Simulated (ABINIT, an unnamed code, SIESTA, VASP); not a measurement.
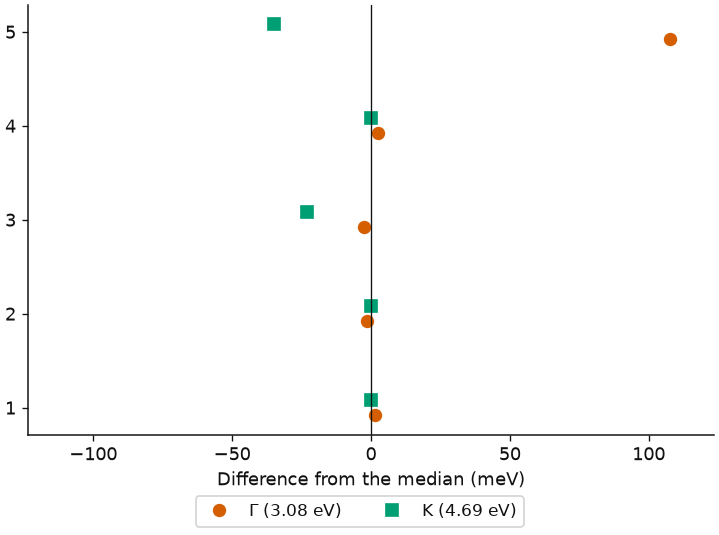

Lowest conduction level at each named k point, counted from the valence-band top at Γ, for NiAs-type SrO, space group P6_3/mmc (No. 194), 4 atoms in the cell; a = 3.553 Å, c = 6.217 Å (hexagonal axes). Five runs by four programs used PBE (no spin polarisation, no spin-orbit coupling) on the same cell and 9×9×5 k mesh. The plot shows each result less the median of the plane-wave and all-electron runs, which the legend gives.

Q: The programs are ABINIT, the unnamed code (PAW made for the crystal), unnamed-code LAPW, SIESTA and VASP. Which number lies farthest out, and which program is it likely to be?

A: Number 5, off by +108 meV at Γ; it is SIESTA (local basis). The numbers: 1 the unnamed code (PAW made for the crystal); 2 ABINIT; 3 VASP; 4 unnamed-code LAPW; 5 SIESTA.

The plane-wave and all-electron programs (unnamed code (PAW made for the crystal), VASP, ABINIT and unnamed-code LAPW) agree within 24 meV at these points. SIESTA departs by up to +108 meV (at Γ).

```
                          program          kind  valence electrons  Γ (eV)  K (eV)
unnamed code (PAW made for the crystal)  all-electron                  –   3.084   4.685
                           ABINIT   plane waves                 32   3.081   4.685
                             VASP   plane waves                 32   3.080   4.662
                     unnamed LAPW  all-electron                  –   3.085   4.685
                           SIESTA   local basis                 32   3.190   4.650
```

Settings. PAW data sets made for the crystal, fixed occupations (unnamed code). JTH PAW PBE v2.0, 626 eV cutoff, Fermi-Dirac smearing of 0.05 eV (ABINIT 10.8.3 (patched build)). VASP PAW PBE potentials, release 64 (Sr_sv, O), 520 eV cutoff, Fermi-Dirac smearing of 0.05 eV (VASP). all-electron LAPW, Fermi-Dirac smearing of 0.05 eV (unnamed code). PseudoDojo 0.4 standard (PBE files), Fermi-Dirac smearing of 0.05 eV (SIESTA 5.4.2).

LDA, GGA and most meta-GGA functionals understate gaps. The usual form of SrO is rocksalt. SIESTA: the basis of atomic orbitals isn't converged, which shifts gaps and empty levels.

Timing (inputs of 4 atoms): PBE single point in the unnamed code, 14 s on 2 threads. Time covers all that its run computed. The hosts were shared with other jobs. The unnamed code was a development build.
